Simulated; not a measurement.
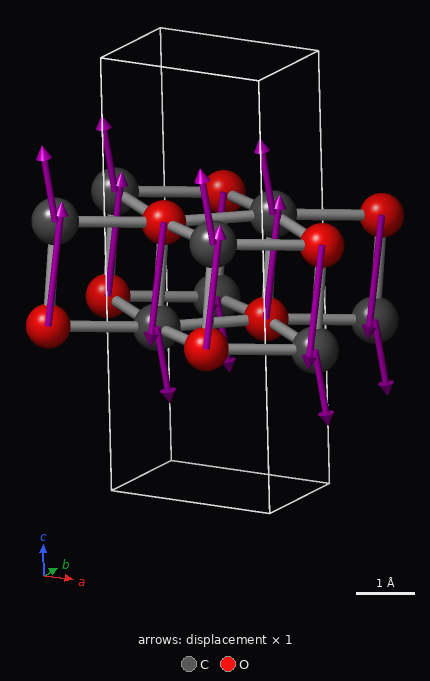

A relaxation of solid CO (a generated structure, set up in C2/m) (coarse preliminary run). The starting structure is drawn; purple arrows show the displacements (the part carried along by the change of the cell is left out), at their true length.

A ball-and-stick model of the cell of the calculation, seen slightly off an axis.

Case: Pb → C, S → O on all its sites, cell and atoms relaxed.

These are results of DFT PBE, scalar-relativistic, plane waves, PAW, not measurements.

Input file:
```yaml
crystal:
  lattice:
    - [2.0955380193, -2.095532987, 0.0002613738]
    - [2.0955380193, 2.095532987, 0.0002613738]
    - [-0.7706133406, 0.0, 7.7885094911]
  atoms:
    - { symbol: C, position: [0.2269054787, 0.2269054787, 0.3738980624] }
    - { symbol: C, position: [0.7730945213, 0.7730945213, 0.6261019376] }
    - { symbol: O, position: [0.7288096123, 0.7288096123, 0.3848903091] }
    - { symbol: O, position: [0.2711903877, 0.2711903877, 0.6151096909] }
basis:
  ecutwfc: 420
kpoints:
  mp_grid: { grid: [6, 6, 4] }
hamiltonian:
  xc: pbe
scf:
  occupations: { method: gaussian, width: 0.1 }
output:
  forces: true
  stress: true
  eigenvalues: true
relax:
  adjacent_minimum: "off"
  f_tol: 0.05
  max_steps: 60
  cell: { stress_tol: 0.5 }
```

**Atoms of which element are displaced furthest, and by how much?**

Oxygen: up to 2.23 Å, against 1.42 Å for carbon.

**What happened in the run?**

The energy falls by 2651 meV per atom in 34 accepted moves (42 points after the start). Largest force component: 3.1 eV/Å at the start, 0.025 eV/Å at the end. The pressure goes from −14.21 to 0.31 GPa. The line search rejected the trial steps at points 17, 23, 28, 36, 39 of the run, counted from 0. The SCF was repeated 3 times at an unchanged geometry on a basis and grid sized afresh for the cell, which shifted the energy by 24.1 meV per atom at most. The largest moves relative to the cell, 2.23 Å, are those of O3 and O4. O3 goes along [1 1 3]. Largest moves by element: O 2.23 Å, C 1.42 Å. Cell: a = b 2.964 → 3.659 Å (+23.5 %), c 7.827 → 7.854 Å (+0.3 %), α 94.0° → 96.5°, β 94.0° → 96.5°. Volume +51.7 %. Some distances before and after: C1–O3 2.098 → 4.696 Å, C1–O3 (another image) 2.097 → 4.518 Å, C1–O3 (another image) 2.097 → 4.334 Å, C1–O4 1.879 → 1.135 Å. The space group stays C2/m (No. 12). The run took about 2.6 core-minutes on a shared host.
